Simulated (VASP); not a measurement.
# TiO: 7 runs along one coordinate

System: TiO (6 atoms in the cell).
Method: Kohn-Sham DFT of a periodic cell, PBEsol, VASP PAW PBE potentials, recommended, no spin polarisation (VASP 6.6.1).

The 7 runs differ only in the geometry, by an even scaling of the cell at fixed fractional positions. The structure derives from a Materials Project entry.

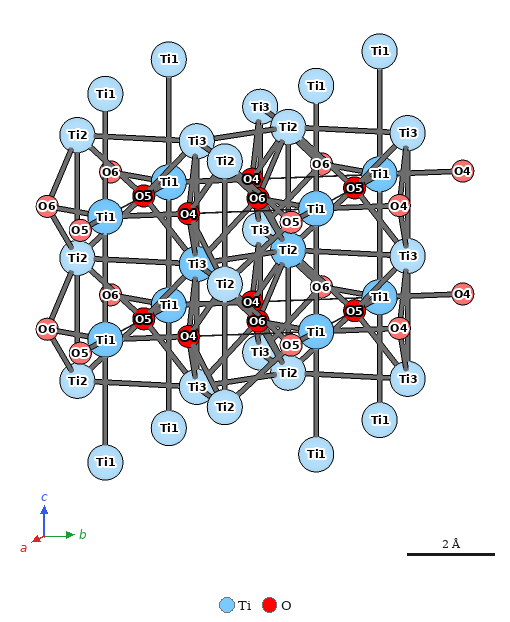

Figure 1. The structure of run 4 (ball-and-stick view of the cell of the calculation, seen slightly off an axis; neighbours outside the cell are drawn fainter; atoms are numbered from 1 in the order of the input).

## INCAR of run 4
```
  ALGO = Normal
  EDIFF = 1E-7
  ENCUT = 520
  GGA = PS
  ISIF = 2
  ISMEAR = -1
  KPAR = 2
  LASPH = True
  LCHARG = False
  LREAL = False
  LWAVE = False
  NBANDS = 36
  NELM = 80
  PREC = Accurate
  SIGMA = 0.05
```

## KPOINTS of run 4
```
k-points
0
Gamma
  6 6 9
```

## POSCAR of run 4
```
TiO
1.0
    4.9890877720      0.0000000000      0.0000000000
   -2.4945438860      4.3206767523      0.0000000000
    0.0000000000      0.0000000000      2.8733134400
Ti O
3 3
Direct
    0.0000000000      0.0000000000      0.0000000000
    0.3333333333      0.6666666667      0.5000000000
    0.6666666667      0.3333333333      0.5000000000
    0.0000000000      0.3944407600      0.0000000000
    0.3944407600      0.0000000000      0.0000000000
    0.6055592400      0.6055592400      0.0000000000
```

Command:
```bash
cat potpaw_PBE.64/Ti_sv/POTCAR potpaw_PBE.64/O/POTCAR > POTCAR
mpirun -np 2 vasp_std > vasp.out
```

Run 3 differs from it as follows:
```diff
-    4.9890877720      0.0000000000      0.0000000000
-   -2.4945438860      4.3206767523      0.0000000000
-    0.0000000000      0.0000000000      2.8733134400
+    4.9556029525      0.0000000000      0.0000000000
+   -2.4778014763      4.2916780480      0.0000000000
+    0.0000000000      0.0000000000      2.8540288761
```

## Results, with one run withheld

| run | volume per atom (Å³) | free energy per atom, from the lowest run given (meV) | pressure (GPa) |
| --- | --- | --- | --- |
| 1 | 9.704 | 10.00 | 10.45 |
| 2 | 9.910 | 0.00 | 4.71 |
| 3 | 10.117 | ? | ? |
| 4 | 10.323 | 0.34 | −5.06 |
| 5 | 10.529 | 9.31 | −9.22 |
| 6 | 10.736 | 23.31 | −12.93 |
| 7 | 10.942 | 41.87 | −16.25 |

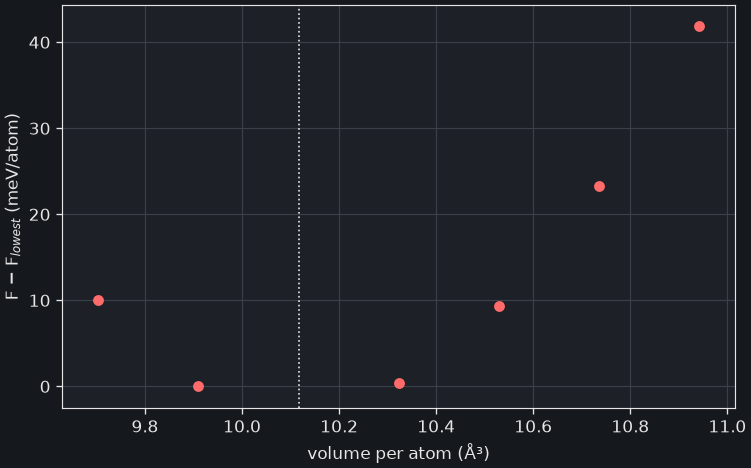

Figure 2. Free energy per atom of the runs given; the dotted line marks run 3.

Fit the runs given and predict run 3.

A cubic polynomial in V^(−2/3) (the Birch–Murnaghan form), fitted to the 6 runs given, misses them by at most 0.03 meV per atom. With x = V^(−2/3) − 0.21067 Å⁻², it reads F = 0.93465 − 2409.9 x + 3.6948e+05 x² + 3.3397e+05 x³ (meV per atom). At run 3 it gives −2.98 meV per atom, and the run itself gives −2.98. The slope of the fit gives a pressure −dF/dV of −0.23 GPa there, and the run prints −0.45 GPa. The two needn't agree exactly: the fit is approximate, and the printed stress carries an error of its own. The fit has its minimum at 10.107 Å³ per atom, where V d²F/dV² gives 240 GPa. Cell shape and fractional positions are held, so this is the stiffness under even scaling; the relaxed bulk modulus wasn't computed.

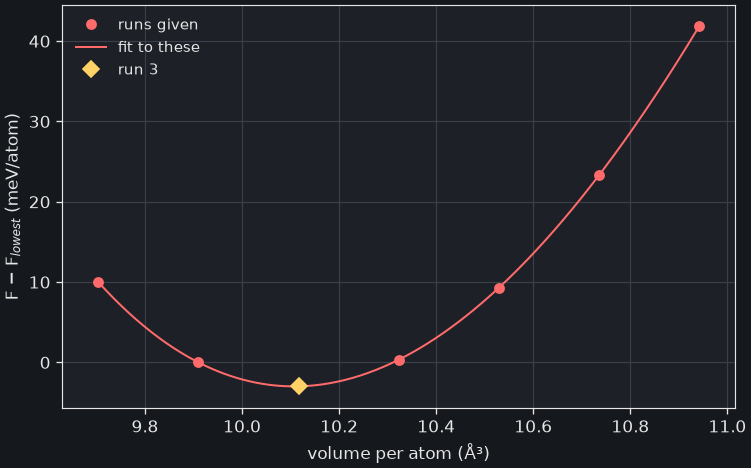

Figure 3. The fit and the withheld run.

## OSZICAR and lines of OUTCAR (run 3)
```
N       E                     dE             d eps       ncg     rms          rms(c)
DAV:   1     0.776309383401E+03    0.77631E+03   -0.26948E+04  2520   0.189E+03
DAV:   2     0.568837258874E+02   -0.71943E+03   -0.69358E+03  2568   0.566E+02
DAV:   3    -0.599412513473E+02   -0.11682E+03   -0.11445E+03  3812   0.206E+02
DAV:   4    -0.670223545995E+02   -0.70811E+01   -0.70577E+01  3704   0.503E+01
DAV:   5    -0.673840575357E+02   -0.36170E+00   -0.36150E+00  3652   0.937E+00    0.283E+01
DAV:   6    -0.571863924631E+02    0.10198E+02   -0.69184E+01  3828   0.694E+01    0.998E+00
DAV:   7    -0.572842974215E+02   -0.97905E-01   -0.12580E+01  3888   0.239E+01    0.851E+00
DAV:   8    -0.569026974602E+02    0.38160E+00   -0.43485E+00  3836   0.115E+01    0.559E+00
DAV:   9    -0.568771197747E+02    0.25578E-01   -0.45204E-01  3176   0.481E+00    0.973E-01
DAV:  10    -0.568687540016E+02    0.83658E-02   -0.11371E-01  3704   0.213E+00    0.751E-01
DAV:  11    -0.568709430822E+02   -0.21891E-02   -0.56275E-03  3204   0.624E-01    0.160E-01
DAV:  12    -0.568709385796E+02    0.45026E-05   -0.15166E-03  3456   0.215E-01    0.536E-02
DAV:  13    -0.568709383356E+02    0.24401E-06   -0.16037E-04  3624   0.937E-02    0.115E-02
DAV:  14    -0.568709349379E+02    0.33977E-05   -0.10220E-05  3232   0.279E-02    0.107E-02
DAV:  15    -0.568709353302E+02   -0.39230E-06   -0.47761E-06  3164   0.164E-02    0.227E-03
DAV:  16    -0.568709353360E+02   -0.58053E-08   -0.27975E-07  2408   0.419E-03
   1 F= -.56870935E+02 E0= -.56868415E+02  d E =-.504057E-02
[... from OUTCAR:]
  free energy    TOTEN  =       -56.87093534 eV
  energy without entropy =      -56.86589476  energy(sigma->0) =      -56.86841505
 E-fermi :  10.8441     XC(G=0): -12.8049     alpha+bet :-17.5849
  free  energy   TOTEN  =       -56.8709353360 eV
  energy  without entropy=      -56.8658947619  energy(sigma->0) =      -56.86841505
```

Wall-clock times with 6 atoms in the input: PBEsol equation of state (5 runs), 34 to 47 s each; PBEsol single point, 41 s. They ran on 2 MPI ranks of Intel Xeon Platinum 8259CL (Skylake/Cascade Lake). This isn't a like-for-like benchmark. The hosts were shared with other jobs, which can slow a run.
